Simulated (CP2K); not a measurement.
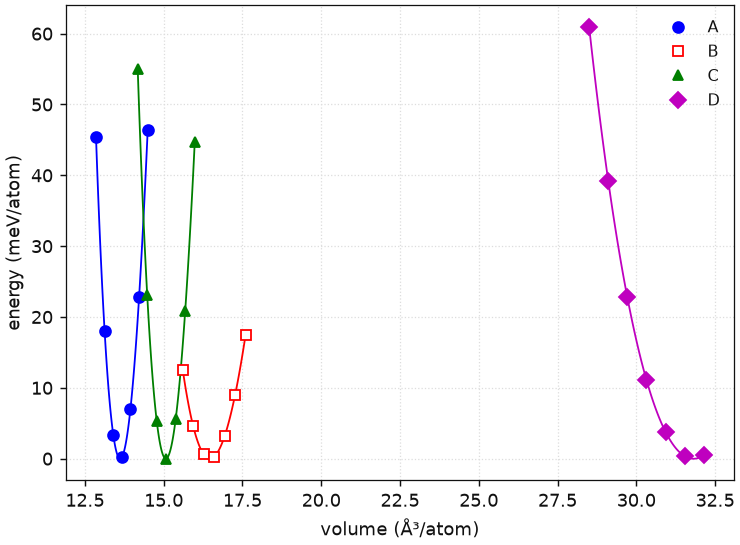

The picture above shows the energy against volume, with one curve for each element, for Al, Pb, Pt and Rh (all in space group Fm-3m (No. 225)). The labels are replaced by letters.

Computed with CP2K 2026.2: DFT in Gaussian orbitals with a plane-wave density, no spin polarisation; energies at scaled volumes of the given cell, shape and fractions fixed, counted from the fit's minimum, third-order Birch-Murnaghan fit. Level: PBEsol.

- occupations: Fermi–Dirac
- smearing width: 0.05 eV
- potentials: GTH PBE with UZH TZVP basis
- density cutoff: 6123 eV

Q: Which letter stands for which compound?

A: A: Rh; B: Al; C: Pt; D: Pb.

Keep in mind: spin-orbit coupling left out, heavy elements (Pt, Pb).

Cost: 4 timed runs behind this (PBEsol equation of state) took 70 s to 15 min of wall time each, on one thread of Arm Neoverse V1 or Arm Neoverse V2. The hosts were shared with other jobs.
